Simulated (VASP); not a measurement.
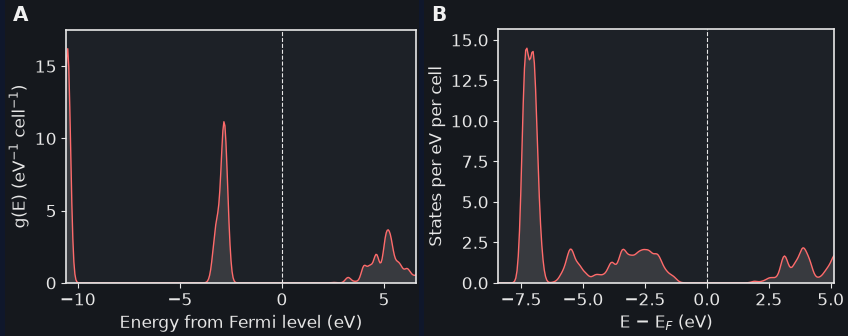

Two computed total densities of states (energies from the Fermi level, put mid-gap where there is a gap; curves built from the levels of the k mesh are broadened by Gaussians of 0.3 to 0.4 eV).

Q: Match each plot to its system.
1. RbCl, space group I4/mmm (No. 139), 2 atoms in the cell, biaxial (xy) strain −2.7%; PBE, VASP
2. ZnS, space group I-4m2 (No. 119), 2 atoms in the cell, zincblende type, biaxial (xy) strain +4.1%; r2SCAN, VASP

A: A is 1 (RbCl: gap 5.1 eV, 2 atoms in the cell); B is 2 (ZnS: gap 2.3 eV, 2 atoms in the cell).

Timing: of two timed runs behind this (inputs of 2 atoms), the shorter took 36 s of wall time and the longer 3 min, on one MPI rank of Intel Xeon Platinum 8488C. The hosts were shared, so the times are rough.
